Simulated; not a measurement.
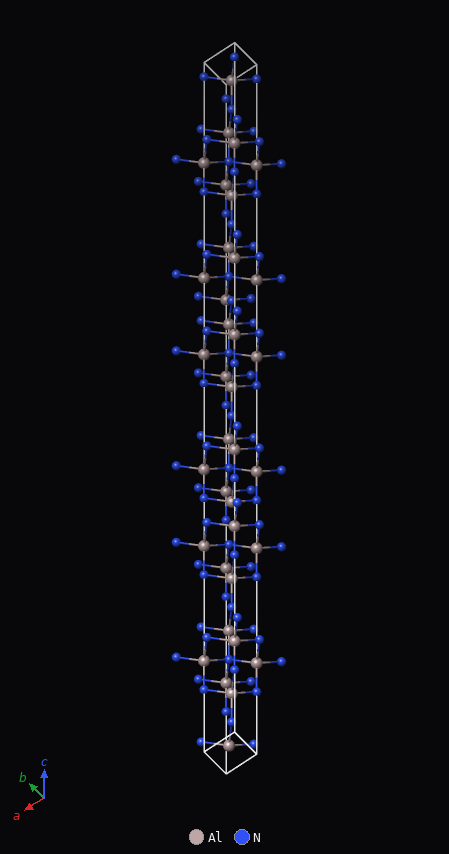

Shown here is a ball-and-stick view of the crystal, taken from a general direction. The frame is the conventional unit cell; atoms at its boundary are shown with their periodic copies. A few atoms beyond the faces are included.

Explain the picture.

Formula: AlN. The atoms follow space group R3m (No. 160); the Bravais lattice is rhombohedral (trigonal R). Cell content 18 Al, 18 N; Z = 18. Counting atoms within bonding range gives coordination numbers of Al 3 to 4 (mean 3.8) and N 3 to 4 (mean 3.8). The contacts within bonding distance build AlN layers parallel to (001).

The cell started as a structure listed in the Materials Project. The cell was then strained or its atoms displaced on purpose. It went into a calculation with the program.

At this level of theory the run's own cell isn't at rest (forces up to 0.8 eV/Å), so its distances can differ from those at equilibrium, the more so the softer the solid.

The r2SCAN single point behind this (12 atoms in its input) took 19 s on 2 threads of Arm Neoverse V2, with a peak memory of 0.65 GiB. The host was shared, and the program was a development build.
